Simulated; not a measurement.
System: MgO, space group P-6m2 (No. 187).

Structure:
```yaml
crystal:
  lattice:
    - [2.93802, 0.00000, 0.00000]
    - [-1.46901, 2.54440, 0.00000]
    - [0.00000, 0.00000, 2.67968]
  atoms:
    - { symbol: Mg, position: [0.00000, 0.00000, 0.00000] }
    - { symbol: O, position: [0.33333, 0.66667, 0.50000] }
```

How it was computed, with an electronic-structure code: homogeneous strain of a crystal along one Voigt pattern with engineering shear, fractional coordinates fixed, by plane-wave density functional theory with PAW datasets, free energies less that of the undisturbed cell; scalar-relativistic. Level: PBE, no spin polarisation.

- wave cutoff: 420 eV
- k mesh: 9×9×8
- occupations: Gaussian
- smearing width: 0.05 eV
- k shift: (0, 0, 0) (mesh steps)
- start: as given
- strain pattern: (0, 1, 0, 0, 0, 0) (xx yy zz yz xz xy with engineering shear)

Describe the result: the energy change and tensile stress summed over the strain pattern against strain. The strain takes the values −0.040, −0.030, −0.020, −0.010, 0.000, 0.010, 0.020, 0.030, 0.035, 0.040.

The energy rises on both sides of the starting structure, which is therefore the lowest of these points. The energy change is 16.95 meV/atom at strain −0.040 and 15.20 meV/atom at 0.040; the lowest computed point is at strain 0.000 (0.00 meV/atom), in a single well. The tensile stress summed over the strain pattern rises from −14.0 GPa at strain −0.040 to 11.7 GPa at 0.040, and changes sign near 0.000. The slope of stress against strain at the start, which at zero pressure is the clamped-ion constant C22, is 321 GPa.

```csv
strain,energy change (meV/atom),tensile stress summed over the strain pattern (GPa)
-0.040,16.95,-14.0
-0.030,9.36,-10.3
-0.020,4.06,-6.7
-0.010,0.98,-3.2
0.000,0.00,0.0
0.010,1.00,3.2
0.020,3.95,6.2
0.030,8.70,9.0
0.035,11.73,10.4
0.040,15.20,11.7
```

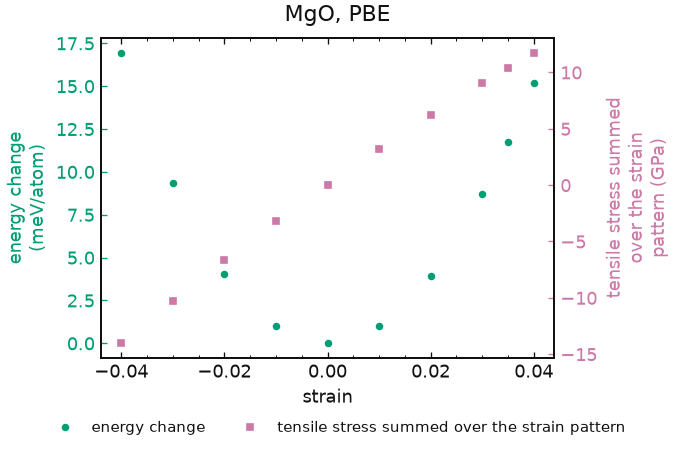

Limits of the calculation: odd k mesh can miss points on the zone edge; reference crystal is not relaxed.

Run times: 10 of the runs behind this (PBE single point; inputs of 2 atoms) took 1.7 to 3.6 s of wall time each (median 3.3 s), on one thread (processor not recorded). Launch command: `dft run input.yaml --threads 1 --pin off --max-ram 1228MiB --backend cpu --events-out ev --progress --plain --runs-dir out`. The program was a development build.
